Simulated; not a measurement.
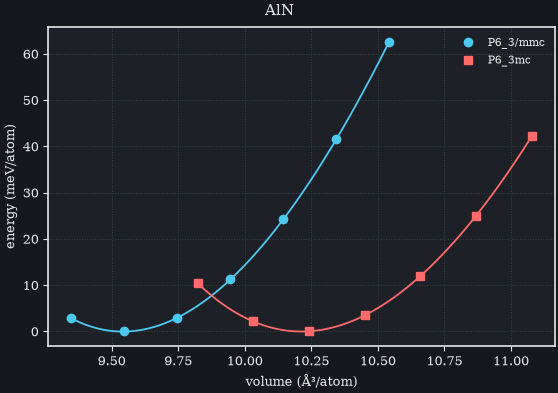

Plotted: energy against volume, with one curve for each structure, for AlN. Each energy curve has its own zero, so the curves don't rank the structures.

Calculation: all-electron LAPW DFT, no spin polarisation; energies at scaled volumes of the given cell, shape and fractions fixed, counted from the fit's minimum, third-order Birch-Murnaghan fit. Level: LDA.

occupations Fermi–Dirac; smearing width 0.05 eV; potentials all electron LAPW, scalar relativistic.

Settings that differ: P6_3/mmc: k mesh 9×9×7; P6_3mc: k mesh 10×10×6.

The numbers behind the figure:

P6_3/mmc:
```json
{"volume (Å³/atom)": "9.35", "energy (meV/atom)": "2.86"}
{"volume (Å³/atom)": "9.55", "energy (meV/atom)": "0.01"}
{"volume (Å³/atom)": "9.75", "energy (meV/atom)": "2.99"}
{"volume (Å³/atom)": "9.95", "energy (meV/atom)": "11.24"}
{"volume (Å³/atom)": "10.14", "energy (meV/atom)": "24.25"}
{"volume (Å³/atom)": "10.34", "energy (meV/atom)": "41.54"}
{"volume (Å³/atom)": "10.54", "energy (meV/atom)": "62.67"}
```

P6_3mc:
```json
{"volume (Å³/atom)": "9.82", "energy (meV/atom)": "10.43"}
{"volume (Å³/atom)": "10.03", "energy (meV/atom)": "2.16"}
{"volume (Å³/atom)": "10.24", "energy (meV/atom)": "0.05"}
{"volume (Å³/atom)": "10.45", "energy (meV/atom)": "3.50"}
{"volume (Å³/atom)": "10.66", "energy (meV/atom)": "11.99"}
{"volume (Å³/atom)": "10.87", "energy (meV/atom)": "25.03"}
{"volume (Å³/atom)": "11.08", "energy (meV/atom)": "42.19"}
```

Limits of the calculation: the atomic fractions, and in a volume scan the shape, are frozen while scaling, which makes layered, chain and framework solids too stiff.

Of two timed runs behind this (LDA equation of state; inputs of 4 atoms), the shorter took 26 s of wall time and the longer 2.5 min, on 2 threads of AMD EPYC 7R43 (Zen 3) or Intel Xeon 6975P-C (Granite Rapids). The hosts were shared, and the program was a development build.
